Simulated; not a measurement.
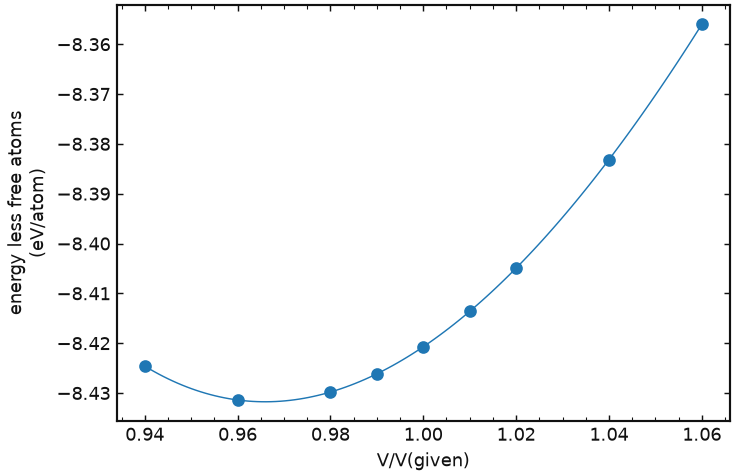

The figure shows the energy less free atoms against V/V(given).

How it was computed, with an electronic-structure code: periodic Kohn-Sham DFT of a crystal at fixed atoms, scaled to the stated factor times the given cell; pressure positive in compression, energy less spherical unpolarised free atoms. Level: PBEsol.

### For which of these solids was it computed?
A. ZrO₂, P4_2/nmc (No. 137), 11.2 Å³/atom
B. Sc, Fm-3m (No. 225), 23.4 Å³/atom
C. TiRh, P4/mmm (No. 123), 15.0 Å³/atom

C, TiRh: energy less free atoms from −8.4314 eV/atom to −8.3560 eV/atom, V0 14.45 Å³/atom, B0 210 GPa. The others give: ZrO₂, energy less free atoms from −9.5891 eV/atom to −9.5643 eV/atom, V0 11.07 Å³/atom, B0 247 GPa; Sc, energy less free atoms from −4.8737 eV/atom to −4.8644 eV/atom.

For TiRh, limits of the calculation: shape and atomic fractions are frozen while scaling, which makes layered, chain and framework solids too stiff.

For ZrO₂, limits of the calculation: shape and atomic fractions are frozen while scaling, which makes layered, chain and framework solids too stiff.

Cost: 18 timed runs behind this took 2.7 to 50 s of wall time each (median 17 s), on 1 to 2 threads of Intel Xeon 6975P-C (Granite Rapids) or Intel Xeon Platinum 8488C (Sapphire Rapids). The hosts were shared, and the program was a development build.
